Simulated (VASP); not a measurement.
# A series of single points on ThTe

System: ThTe (2 atoms in the cell).
Method: Kohn-Sham DFT of a periodic cell, PBE, VASP PAW PBE potentials, recommended, no spin polarisation (VASP 6.6.1).

The 6 runs differ only in the geometry, by an even scaling of the cell at fixed fractional positions. The structure derives from an entry of the Crystallography Open Database.

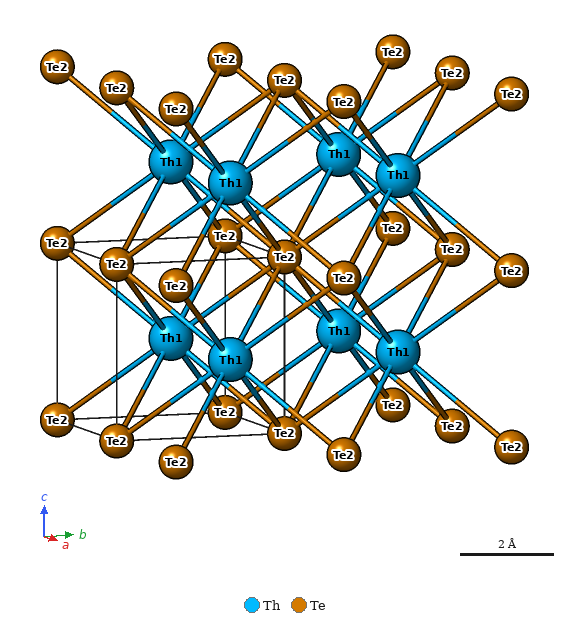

Figure 1. The structure of run 4 (ball-and-stick view of the cell of the calculation, repeated 2 × 2 × 2, seen slightly off an axis; atoms are numbered from 1 in the order of the input).

**INCAR of run 4**
```
SYSTEM = ThTe
ALGO     = Normal         ! electronic algorithm
EDIFF    = 1E-7           ! SCF threshold, eV
ENCUT    = 520            ! plane-wave cutoff, eV
GGA      = PE             ! functional
ISIF     = 2              ! what is computed and relaxed
ISMEAR   = -1             ! smearing method
LASPH    = .TRUE.         ! aspherical terms in the spheres
LCHARG   = .FALSE.        ! write CHGCAR
LREAL    = .FALSE.        ! projectors in reciprocal space
LWAVE    = .FALSE.        ! write WAVECAR
NBANDS   = 16             ! bands
NELM     = 100            ! most SCF steps
PREC     = Accurate       ! precision mode
SIGMA    = 0.05           ! smearing width, eV
```

**KPOINTS of run 4**
```
k-points
0
G
  7 7 7
  0 0 0
```

**POSCAR of run 4**
```
ThTe
1.0
    3.8634179593      0.0000000000      0.0000000000
    0.0000000000      3.8634179593      0.0000000000
    0.0000000000      0.0000000000      3.8634179593
Th Te
1 1
Direct
    0.5000000000      0.5000000000      0.5000000000
    0.0000000000      0.0000000000      0.0000000000
```

Command:
```bash
cat potpaw_PBE.64/Th/POTCAR potpaw_PBE.64/Te/POTCAR > POTCAR
mpirun -np 1 vasp_std > vasp.out
```

Run 2 has the same physical settings and fractional positions; its lattice vectors (Å) are:
```
   3.812241    0.000000    0.000000
   0.000000    3.812241    0.000000
   0.000000    0.000000    3.812241
```

**Results, with one run withheld**

| run | volume per atom (Å³) | free energy per atom, from the lowest run given (meV) | pressure (GPa) |
| --- | --- | --- | --- |
| 1 | 27.137 | 22.93 | 5.13 |
| 2 | 27.702 | ? | ? |
| 3 | 28.267 | 1.12 | 1.17 |
| 4 | 28.833 | 0.00 | −0.52 |
| 5 | 29.398 | 4.54 | −2.03 |
| 6 | 29.963 | 14.17 | −3.40 |

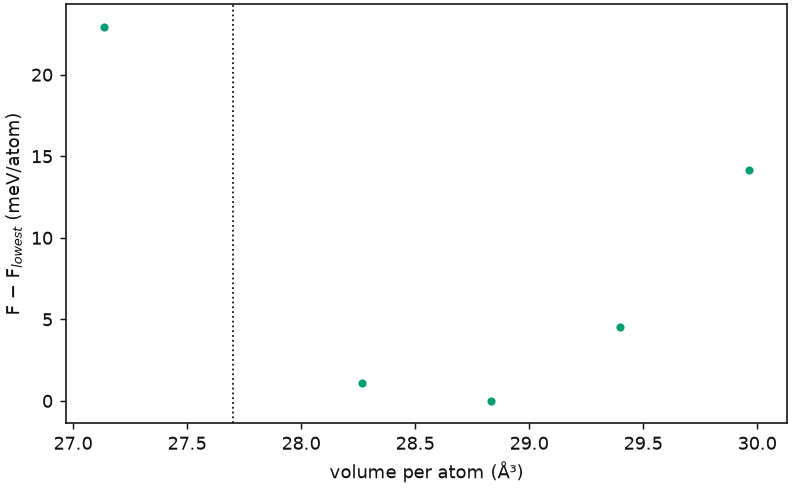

Figure 2. Free energy per atom of the runs given; the dotted line marks run 2.

Estimate the energy of run 2 from the others.

A cubic polynomial in V^(−2/3) (the Birch–Murnaghan form), fitted to the 5 runs given, misses them by under 0.01 meV per atom. With x = V^(−2/3) − 0.10670 Å⁻², it reads F = −0.27584 − 271.04 x + 1.4812e+06 x² + 2.477e+06 x³ (meV per atom). At run 2 it gives 8.53 meV per atom, and the run itself gives 8.53. The slope of the fit gives a pressure −dF/dV of 3.06 GPa there, and the run prints 3.05 GPa. The fit has its minimum at 28.655 Å³ per atom, where V d²F/dV² gives 84 GPa: the bulk modulus at this level, since symmetry fixes the shape and the positions.

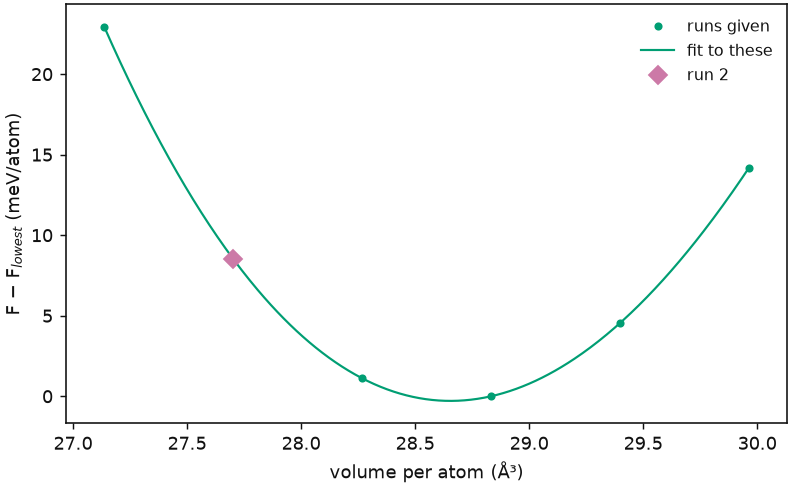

Figure 3. The fit and the withheld run.

**OSZICAR and lines of OUTCAR (run 2)**
```
N       E                     dE             d eps       ncg     rms          rms(c)
DAV:   1     0.136201082235E+03    0.13620E+03   -0.73799E+03   640   0.994E+02
DAV:   2     0.284337049282E+01   -0.13336E+03   -0.12922E+03   720   0.225E+02
DAV:   3    -0.126402119131E+02   -0.15484E+02   -0.15116E+02   944   0.773E+01
DAV:   4    -0.135400859255E+02   -0.89987E+00   -0.89908E+00  1016   0.168E+01
DAV:   5    -0.135529688743E+02   -0.12883E-01   -0.12882E-01   912   0.168E+00    0.251E+01
DAV:   6    -0.128667155815E+02    0.68625E+00   -0.15501E+00   952   0.683E+00    0.179E+01
DAV:   7    -0.128073151899E+02    0.59400E-01   -0.16240E+00  1080   0.708E+00    0.450E+00
DAV:   8    -0.127756498750E+02    0.31665E-01   -0.63448E-01   992   0.458E+00    0.670E-01
DAV:   9    -0.127637661538E+02    0.11884E-01   -0.12386E-01   952   0.194E+00    0.395E-01
DAV:  10    -0.127628907812E+02    0.87537E-03   -0.44888E-03   848   0.479E-01    0.365E-01
DAV:  11    -0.127628322476E+02    0.58534E-04   -0.34558E-04  1032   0.110E-01    0.119E-01
DAV:  12    -0.127627640067E+02    0.68241E-04   -0.66448E-04  1008   0.142E-01    0.200E-02
DAV:  13    -0.127627609452E+02    0.30614E-05   -0.33470E-05   880   0.432E-02    0.307E-02
DAV:  14    -0.127627607488E+02    0.19648E-06   -0.14491E-05  1008   0.217E-02    0.275E-02
DAV:  15    -0.127627604490E+02    0.29975E-06   -0.25471E-06   960   0.114E-02    0.152E-03
DAV:  16    -0.127627604850E+02   -0.35994E-07   -0.19519E-07   752   0.240E-03
   1 F= -.12762760E+02 E0= -.12757411E+02  d E =-.106996E-01
[... from OUTCAR:]
  free energy    TOTEN  =       -12.76276048 eV
  energy without entropy =      -12.75206089  energy(sigma->0) =      -12.75741069
 E-fermi :   9.7866     XC(G=0): -10.9100     alpha+bet :-15.2022
  free  energy   TOTEN  =       -12.7627604850 eV
  energy  without entropy=      -12.7520608871  energy(sigma->0) =      -12.75741069
```

Notes: Spin–orbit coupling is left out, which matters for Th.

Wall time of the runs with 2 atoms in the input: PBE single point, 24 s; PBE equation of state (5 runs), 22 to 31 s each. They ran on one MPI rank of Intel Xeon Platinum 8488C (Sapphire Rapids). Each time covers all that its run computed. The hosts were shared with other jobs, which can slow a run.
